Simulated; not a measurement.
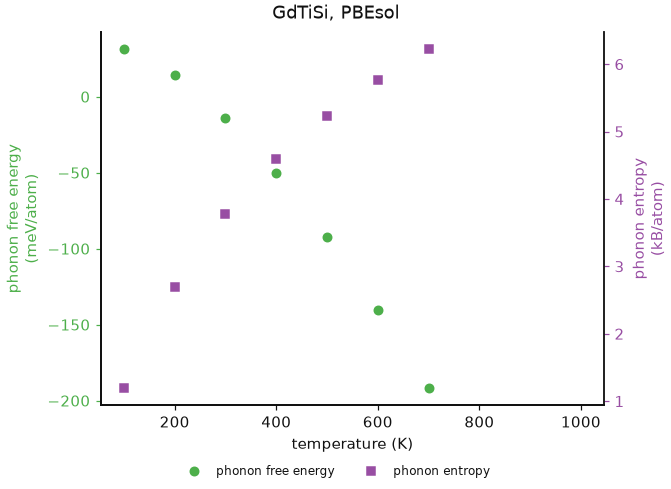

The figure shows the phonon free energy and phonon entropy against temperature for GdTiSi, space group P4/nmm (No. 129).

Cell as given: a = 4.005 Å, b = 4.005 Å, c = 7.542 Å, α = 90.00°, β = 90.00°, γ = 90.00°; 6 atoms.

How it was computed, with an electronic-structure code: plane-wave density functional theory, PAW datasets, Gaussian smearing 0.15 eV: harmonic lattice thermodynamics at fixed volume from displacements in the supercell given; kB is Boltzmann's constant. Level: PBEsol, collinear spin. The state reached is ferromagnetic.

```tsv
setting	value
PAW set	soft_2
wave cutoff	420 eV
symmetry use	detected
k mesh of unit cell	8×8×6
supercell	(2, 2, 1)
```

The points at temperature 800 K, 900 K and 1000 K are left out of the plot. What values does the calculation give there?

| temperature (K) | phonon free energy (meV/atom) | phonon entropy (kB/atom) |
| --- | --- | --- |
| 800 | −247 | 6.619 |
| 900 | −306 | 6.969 |
| 1000 | −367 | 7.283 |

Note: a metal or a gap under 0.1 eV, low and unstable modes depend on mesh and smearing.

Cost: the PBEsol phonon run behind this took 20 min of wall time on 4 threads of Intel Xeon Platinum 8259CL (Skylake/Cascade Lake), with a peak memory of 7.3 GiB. Command: `dft run input.yaml --threads 4 --pin off --max-ram 8192MiB --backend cpu --events-out ev --progress --plain --runs-dir out`. The host was shared, and the program was a development build.
